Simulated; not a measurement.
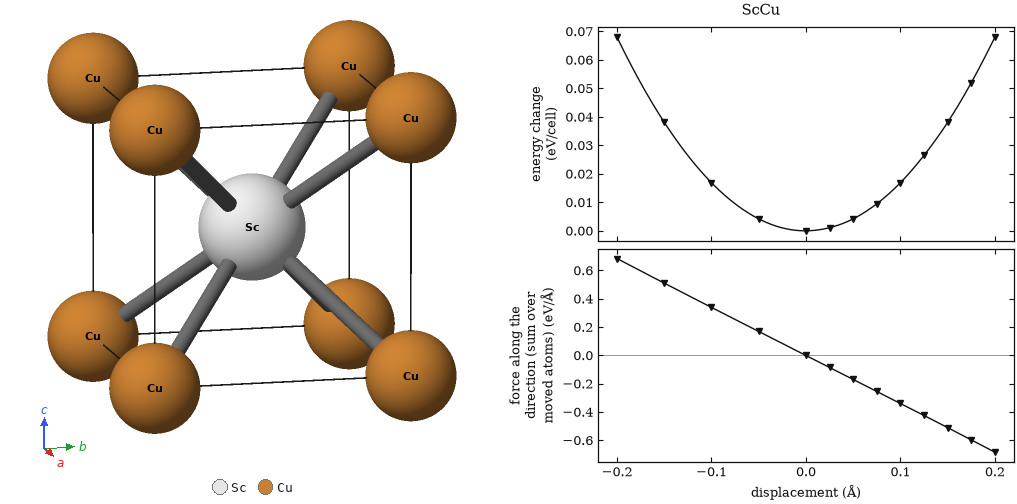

The figure shows the energy change and force along the direction (sum over moved atoms) against displacement for ScCu, space group Pm-3m (No. 221). The cell is drawn beside the plot.

Starting cell:
```
CELL_PARAMETERS angstrom
3.25600 0.00000 0.00000
0.00000 3.25600 0.00000
0.00000 0.00000 3.25600
ATOMIC_POSITIONS crystal
Sc 0.50000 0.50000 0.50000
Cu 0.00000 0.00000 0.00000
```

Method: all atoms of one element of a crystal moved along a line, all else fixed, by plane-wave density functional theory with PAW datasets, free energies less that of the undisturbed cell; scalar-relativistic. Level: r2SCAN, no spin polarisation.

- wave cutoff: 500 eV
- k mesh: 14×14×14
- occupations: Gaussian
- smearing width: 0.15 eV
- k shift: (0, 0, 0) (mesh steps)
- start: as given
- moved element: Cu
- direction: (0, 0, 1) (Cartesian unit vector)

The points at displacement −0.15, −0.05, 0.1 and 0.2 follow from computed ones by symmetry.

> Does the undistorted structure sit at the bottom of the curve?

Yes: the energy rises on both sides of the starting structure, which is therefore a minimum along this path.

> Read off the course of the force along the direction (sum over moved atoms).

It falls from 0.68 eV/Å at displacement −0.200 Å to −0.68 eV/Å at 0.200 Å, and changes sign near 0.000 Å.

> What does the calculation give for the harmonic force constant k (E = k x²/2 near the start)?

3.38 eV/Å².

Limits of the calculation: reference crystal is not relaxed.

Run times: 9 of the runs behind this (r2SCAN single point; inputs of 2 atoms) needed 11 to 42 s of wall time each (median 42 s), on one thread of Arm Neoverse V1. Launch command: `dft run input.yaml --threads 1 --pin off --max-ram 2560MiB --backend cpu --events-out ev --progress --plain --runs-dir out`. The hosts were shared, so the times are rough. The program was a development build.
